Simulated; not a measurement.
System: cubic perovskite-type KNiF3, space group Pm-3m (No. 221), 5 atoms in the cell; at the first pressure, cubic a = 4.001 Å. Cell and atoms are relaxed at each pressure, in this structure whether or not it stays the stable one. Method: PBEsol, built-in PAW, collinear spin, ferromagnetic start, no spin-orbit coupling, 7×7×7 k mesh, 420 eV cutoff. The state is ferromagnetic throughout.

How will the gap change from 0 GPa to 10 GPa?

The gap falls from 0.55 eV at 0 GPa to 0.33 eV at 10 GPa.

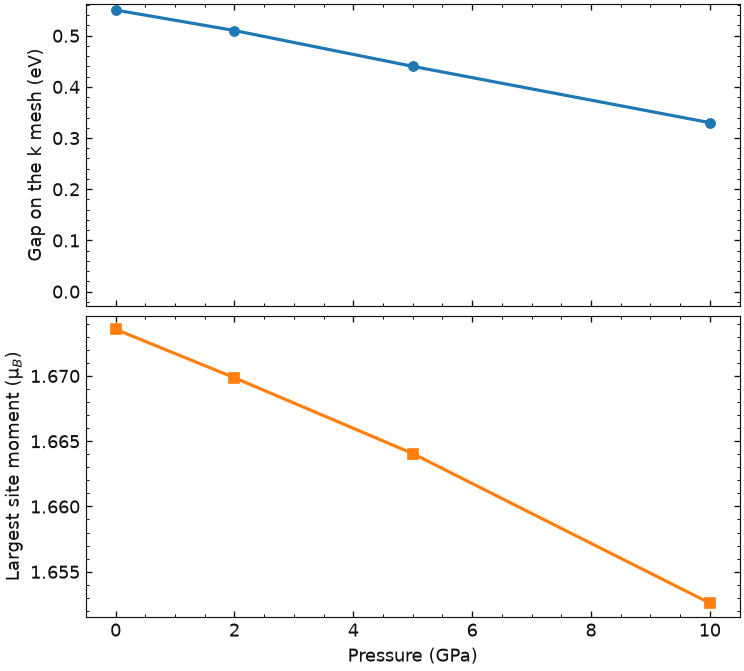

Smallest gap on the k mesh (over both spins) and largest site moment.

```csv
pressure,gap (eV),moment (μB),volume (Å³/atom)
0 GPa,0.55,1.67,12.81
2 GPa,0.51,1.67,12.53
5 GPa,0.44,1.66,12.17
10 GPa,0.33,1.65,11.66
```

Odd divisions of the mesh miss points on the zone boundary, where band edges often lie, so the gap on the mesh can be too wide. A cell with one magnetic atom can't hold antiferromagnetic order, which such compounds often take. The PAW data sets were made with another functional. LDA, GGA and most meta-GGA functionals understate gaps.

Time and hardware: 4 timed runs behind this (PBEsol cell relaxation; inputs of 5 atoms) took 9.2 to 20 s of wall time each, on 2 threads of Arm Neoverse V2. Launch command: `dft run input.yaml --threads 2 --pin off --max-ram 5632MiB --backend cpu --events-out ev --progress --plain --runs-dir out`. The hosts were shared with other jobs. The program was a development build.
